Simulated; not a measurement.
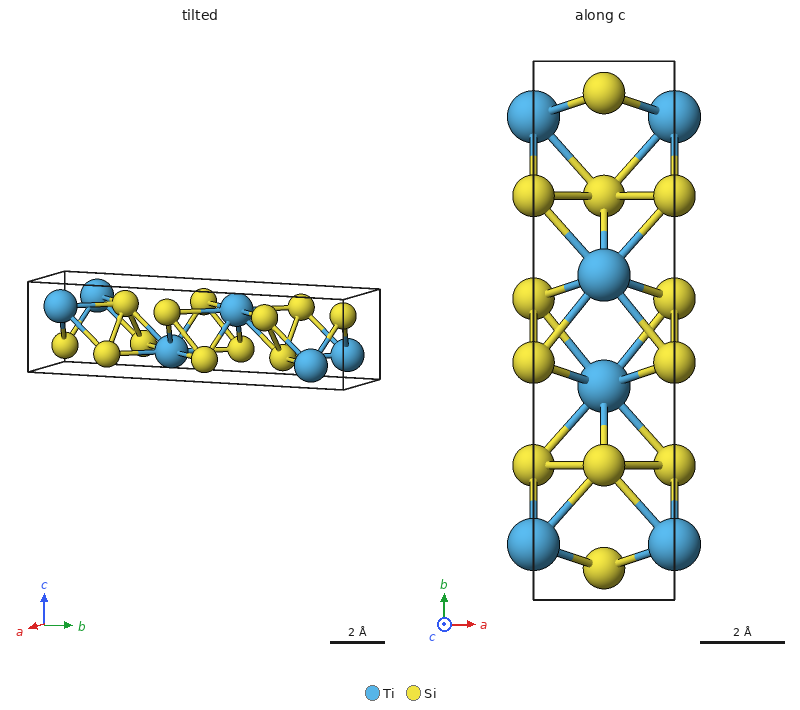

The crystal in a ball-and-stick representation, seen slightly off an axis and along the c axis. The wireframe shows the conventional unit cell.

TiSi2, space group Cmcm (No. 63), a = 3.37 Å, b = 12.88 Å, c = 3.40 Å, α = 90.00°, β = 90.00°, γ = 90.00°.

The calculation used an electronic-structure code, DFT PBE, scalar-relativistic, plane waves, PAW, with plane waves up to 420 eV, k-points about 0.14 Å⁻¹ apart, Gaussian smearing of 0.15 eV, no spin polarisation.

What is the band gap, if any?

Answer. No gap: in this calculation bands cross the Fermi level.

Give the pressure and its sign.

Answer. The computed pressure is 29.4 GPa (compressed: it would expand). The stress isn't hydrostatic: its largest component is 33.4 GPa in size.

Its origin is a structure listed in the Materials Project. The cell was then strained or its atoms displaced on purpose. A calculation with the program used it as input.

At this level of theory the run's own cell isn't at rest (compressed, at 29 GPa and forces up to 0.6 eV/Å), so its distances can differ from those at equilibrium, the more so the softer the solid.

The PBE single point behind this (6 atoms in its input) took 56 s of wall time on 2 threads of Intel Xeon at 2.5 GHz (Skylake/Cascade Lake), with a peak memory of 0.91 GiB. The host was shared, so the time is rough. The program was a development build.
